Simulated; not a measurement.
**Al: single-point calculation**

- system: Al (I4/mmm, 1 atom in the cell)
- method: DFT PBE, scalar-relativistic, plane waves, PAW, no spin polarisation

The structure derives from an entry of the Crystallography Open Database. It belongs to a series of runs on one base structure; here: ratio of the length along z to the lengths across it x 0.96, volume and fractional coordinates fixed. Figures and captions count atoms from 1; the log counts them from 0 in places.

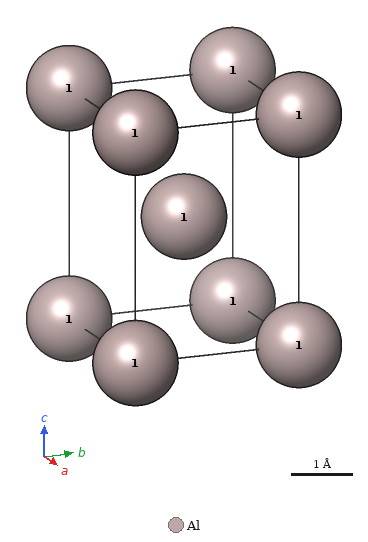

The structure (spheres-only view of the cell 2 times as large as that of the calculation, set on its symmetry axes, seen slightly off an axis; atoms are numbered from 1 in the order of the input). An atom can appear more than once, as a periodic image.

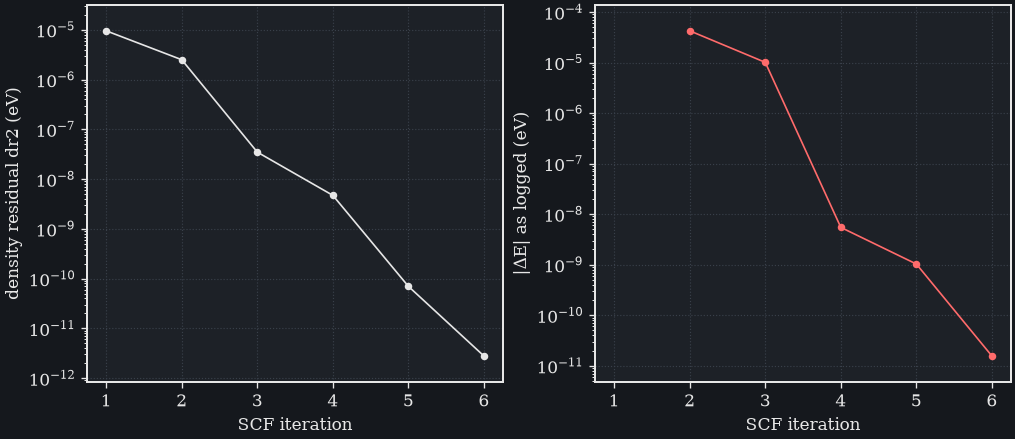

Convergence of the self-consistent field: density residual dr2 and size of the energy change against the SCF iteration. The residual falls at every step.

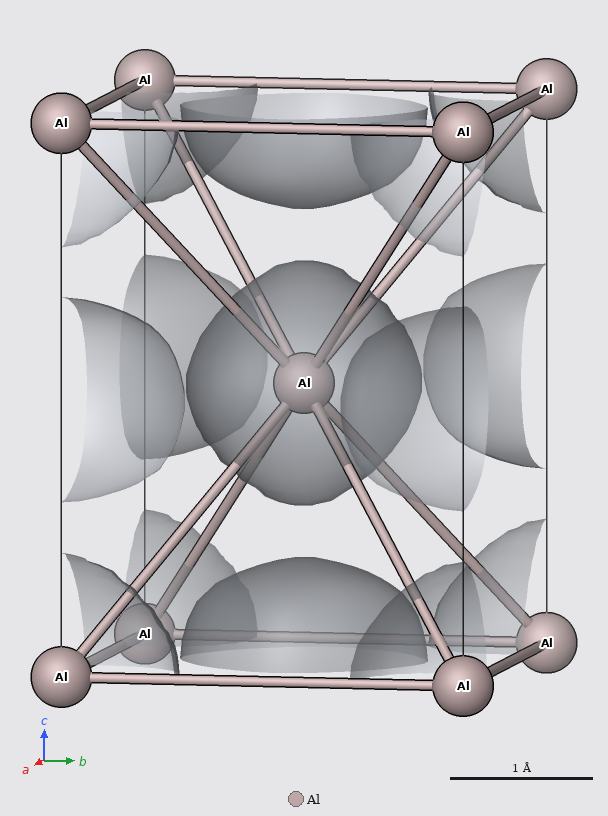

Isosurface of the electron localisation function at 0.45 (grey), seen slightly off an axis. Core shells and regions of very low density are left out. Sticks mark near contacts. The outline is the cell set on symmetry axes. Profiles from the grid: Al–Al (2.84 Å): the ELF is about 0.65 at the midpoint (nearly free electrons, as in a simple metal). The plotted fields are those of the smooth pseudo-waves, so they aren't physical inside the PAW spheres.

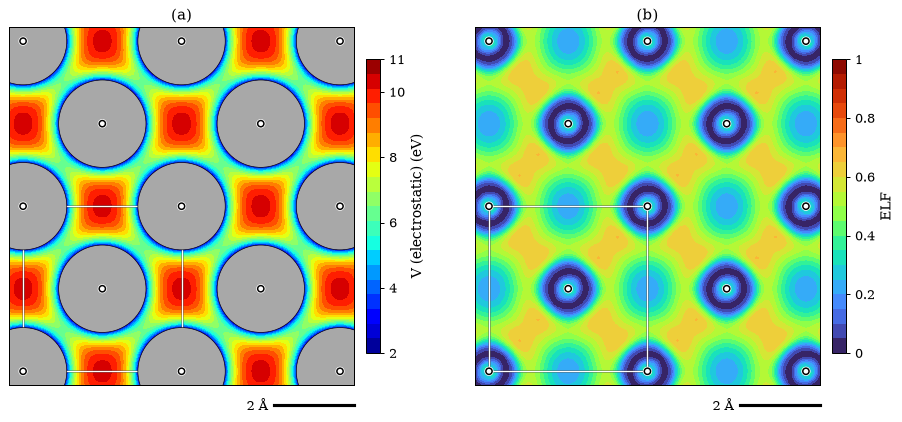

(a) electrostatic potential energy of an electron; (b) electron localisation function on the (11̄0) plane of the conventional cell. Circles mark the nuclei in the plane (Al). Grey discs, where drawn, cover atomic cores. Outside the cores the potential energy rises away from the atoms and is highest about 2.0 Å from the nearest atoms; outside the discs it spans about 8 eV, and its zero is arbitrary.

The input that produced these results follows, with the program's output.

## The input
```yaml
crystal:
  lattice:
    - [0.0, 2.0517091992, 1.9696408312]
    - [2.0517091992, 0.0, 1.9696408312]
    - [2.0517091992, 2.0517091992, 0.0]
  atoms:
    - { symbol: Al, position: [0.0, 0.0, 0.0] }
basis:
  ecutwfc: 420
kpoints:
  mp_grid: { grid: [22, 22, 22] }
hamiltonian:
  xc: pbe
scf:
  occupations: { method: gaussian, width: 0.15 }
output:
  forces: true
  stress: true
  eigenvalues: true
  write_density: true
  write_potential: true
  elf: true
  volumetric_format: npy
```

Launched with:
```bash
dft run input.yaml --threads 1 --pin off --max-ram 2560MiB --backend cpu --events-out ev --progress --plain --runs-dir out
```

## Output
```
Engine: dft, x86_64-unknown-linux-gnu
Pseudopotentials: kind: paw
Pseudopotential: Al, paw, valence charge 3, recommended cutoff 420 eV (normal), Al.paw
Functional definition: PBE
  parameter kappa = 0.804
  parameter beta = 0.06672455060314922
  exchange = pbe_x(kappa = kappa, mu = beta*pi^2/3)
  correlation = pbe_c(beta = beta)
Crystal: 1 atoms, lattice volume = 16.582 Å³
Basis set: ecut = 420 eV, 323 PW (Γ), exchange–correlation on 40×40×40 points (8 copies of the dense FFT grid, shifted against one another)
Bands: 6, of which v1, the nominal top of the filled ones, is band 2 counted from 1 (1 counted from 0)
Symmetry: 16 space group operations
Space group: I4/mmm (ITA 139), of the structure as read, at distance tolerance 2.6e-5 Å
k-points: 834 of 10648
Non-local potential: Al, projectors of the file, l = 0: 2, l = 1: 2, l = 2: 1
PAW form: soft (Blöchl's): semilocal exchange-correlation on the pseudo side does not see the compensation charge
PAW one-centre angular grid: Al, 110 points (default); XC on 64 Gauss nodes
Initial density: superposition of atomic densities (neutral atoms: chi_scale 0, normalization atom), corrected by the library's trained network
Initial wavefunctions: pseudopotential atomic-orbital guess
Functional: x = pbe(κ = 0.804, μ = 0.2195149727645171), c = pbe(β = 0.06672455060314922)
SCF iter   1: F=—  HF=-537.502395 eV  |F-HF|=—  |Δ(HF+E_count)|=         —  Δρ=4.53e-4  dr2=9.57e-6  ethr=1.77e-3  ⟨swp⟩=4.6  Hψ=41605  notcnv=0
preconditioner: auto → none  [metal: Δε(μ)=0.012 eV  Ē_g=13.154 eV  σ=0.150 eV  W_gap=0.05  n_scr=0 (ndim 8)  ℏωp=15.8 eV  f_vac=0.000  D(μ)=0.38/eV (n_scr^D=0)]
SCF iter   2: F=—  HF=-537.502437 eV  |F-HF|=—  |Δ(HF+E_count)|=   4.25e-5  Δρ=2.31e-4  dr2=2.51e-6  ethr=3.19e-7  ⟨swp⟩=2.0  Hψ=12813  notcnv=0
iter 3 did not close the SCF: its close was put off for the readings that it lacked (scf_convergence_deferred on its scf_iter line)
SCF iter   3: F=-537.502447 eV  HF=-537.502447 eV  |F-HF|=7.37e-9  |Δ(HF+E_count)|=   1.01e-5  Δρ=1.43e-5  dr2=3.49e-8  ethr=8.37e-8  ⟨swp⟩=2.0  Hψ=5883  notcnv=0
iter 4 did not close the SCF: its close was put off for the readings that it lacked (scf_convergence_deferred on its scf_iter line)
SCF iter   4: F=-537.502447 eV  HF=-537.502447 eV  |F-HF|=1.14e-9  |Δ(HF+E_count)|=   5.47e-9  Δρ=5.17e-6  dr2=4.72e-9  ethr=1.16e-9  ⟨swp⟩=1.0  Hψ=4639  notcnv=0
iter 5 did not close the SCF: its close was put off for the readings that it lacked (scf_convergence_deferred on its scf_iter line)
SCF iter   5: F=-537.502447 eV  HF=-537.502447 eV  |F-HF|=2.06e-11  |Δ(HF+E_count)|=   1.03e-9  Δρ=6.01e-7  dr2=7.01e-11  ethr=1.57e-10  ⟨swp⟩=1.0  Hψ=4639  notcnv=0
SCF iter   6: F=-537.502447 eV  HF=-537.502447 eV  |F-HF|=1.02e-12  |Δ(HF+E_count)|=  1.56e-11  Δρ=1.20e-7  dr2=2.79e-12  ethr=2.34e-12  ⟨swp⟩=4.0  Hψ=18657  notcnv=0
SCF 1 converged in 6 iterations: F = -537.502447 eV  dr2 = 2.79e-12
  greatest PAW one-centre occupation: 0.447 electrons in one spin orbital (limit 2), on the Al atom at site 0 (counted from 0), in its partial waves of l = 0
SCF converged after 6 iterations
Free energy (F): -537.502447 eV
Harris-Foulkes:  -537.502447 eV  (|F-HF|=1.02e-12)
Internal energy: -537.498147 eV  (E = F + TS)
E sigma→0 (E₀):  -537.500297 eV
Entropy (-TS):   -0.004300 eV (-4.300 meV/atom)
Fermi energy:    7.890305 eV
--- Per-component energies (eV) ---
  E_band       = 10.456251
  E_kinetic    = 22.687740
  E_local      = 9.815386  (includes V_loc(G=0)·N_el)
  E_nonlocal   = 10.315321
  E_hartree    = 0.101953
  E_xc         = -39.698401
  E_vxc        = -28.912877  (∫ρ·V_xc dr)
  E_paw        = -467.328629  (= ΣΔE_a)
  E_vpaw       = -3.653222  (= ΣTr[D̂ρ^β])
  E_aug_tail   = -0.000002  (compensation charges beyond the density's cutoff)
  E_ewald      = -73.391514
  E_smearing   = -0.004300  (= −TS)
  E_closure    = 0.000000  (closes the sum)
  Σ components = -537.502447   (vs F -537.502447, Δ=0.00e0)
--- Forces (eV/Å), atoms counted from 1 ---
  atom   1  Al    -0.00000000     0.00000000     0.00000000
  max |Σ_I F_I| component: 1.23e-32 eV/Å
--- Stress (GPa, compression-positive) ---
       -1.052929       0.000000       0.000000
        0.000000      -1.052929       0.000000
        0.000000       0.000000       1.195963
  P = ⅓ Tr σ = -0.3033 GPa (-3.033 kbar)
--- Band table (eV; the first three rows and the last of 834) ---
  k-point 0: bands = ["-3.2003", "20.2633", "20.2633", "20.6979", "21.8660", "21.9985"]
  k-point 1: bands = ["-3.1443", "19.2780", "20.0488", "20.3661", "22.1843", "22.2944"]
  k-point 2: bands = ["-2.9764", "17.5363", "19.6312", "19.9627", "22.6000", "22.8584"]
  k-point 833: bands = ["5.3939", "6.8534", "12.8111", "12.9757", "12.9757", "16.3963"]
```

## Summary

| quantity | value |
| --- | --- |
| outcome | converged |
| space group (tolerance 0.01 Å) | I4/mmm (139) |
| electrons treated | 3 |
| free energy | −537.5024 eV |
| Fermi energy | 7.890 eV |
| gap on the k-point mesh | none (metallic) |
| pressure | −0.30 GPa |
| largest force (length of the vector) | under 0.001 eV/Å |
| hardware | 1 thread of Intel Xeon (Sapphire Rapids), 32 GiB of memory available, shared host |
| wall time | 4.8 s |
| peak memory | 0.44 GiB |
